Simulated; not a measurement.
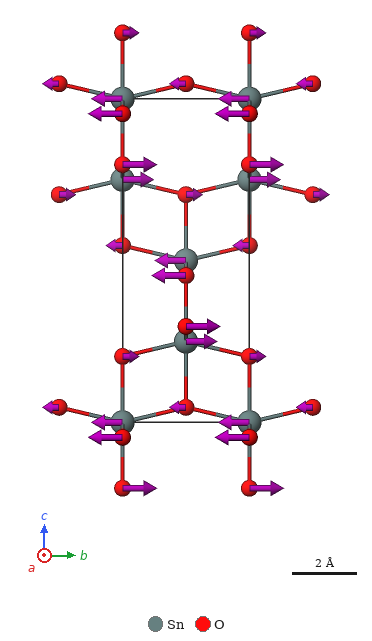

Energy scan for a crystal of SnO₂ (I4_1/amd), in which a normal mode at the zone centre (one arbitrary combination within a set of 2 degenerate modes) is frozen in with the cell fixed, the amplitude being the largest displacement of an atom. The picture shows the reference cell. The purple arrows give the direction of positive displacement. The picture is a ball-and-stick view of the conventional cell (2 times the calculation's cell), seen along the a axis. Lengths and directions refer to the drawn axes.

Method: DFT r2SCAN, scalar-relativistic, plane waves, PAW. (plane-wave cutoff 500 eV; k-point mesh 10 × 10 × 10; occupations gaussian; smearing width 0.05 eV; no spin polarisation). Energies (free energies at the smearing named) are counted from the relaxed crystal.

```
CELL_PARAMETERS angstrom
-1.99954 1.99954 5.10209
1.99954 -1.99954 5.10209
1.99954 1.99954 -5.10209
ATOMIC_POSITIONS crystal
Sn 0.75000 0.25000 0.50000
Sn 0.00000 0.00000 0.00000
O 0.79637 0.79637 0.00000
O 0.95363 0.45363 0.50000
O 0.20363 0.20363 0.00000
O 0.54637 0.04637 0.50000
```

### Predict the energy profile (the amplitude: −0.3000, −0.2250, −0.1500, −0.0750, 0.0000, 0.0375, 0.0750, 0.1125, 0.1500, 0.1875, 0.2250, 0.2625, 0.3000 Å).

```tsv
largest displacement (Å)	ΔE (meV/cell)
−0.3000	989
−0.2250	541
−0.1500	235
−0.0750	58
0.0000	0
0.0375	14
0.0750	58
0.1125	131
0.1500	235
0.1875	371
0.2250	541
0.2625	747
0.3000	989
```

Points that are alike by symmetry were computed once.

The harmonic wavenumber of the mode is 153 cm⁻¹, a stable vibration. Of the computed points the lowest is at the amplitude 0.00 Å, 0 meV/cell. At the ends of the scan the energy is 989 meV/cell (−0.30 Å) and 989 meV/cell (0.30 Å). The well is symmetric. At the highest point the shortest interatomic distance is 1.93 Å, against 2.06 Å in the reference.

Wall times, where recorded: r2SCAN single point (9 runs, 6 atoms), 15 to 28 s each; r2SCAN phonon run, 5.6 min. They ran on 2 threads of Arm Neoverse V2 or Intel Xeon 6975P-C (Granite Rapids). Launch command: `dft run input.yaml --threads 2 --pin off --max-ram 5120MiB --backend cpu --events-out ev --progress --plain --runs-dir out`. This isn't a like-for-like benchmark. The hosts were shared with other jobs. The program was a development build.
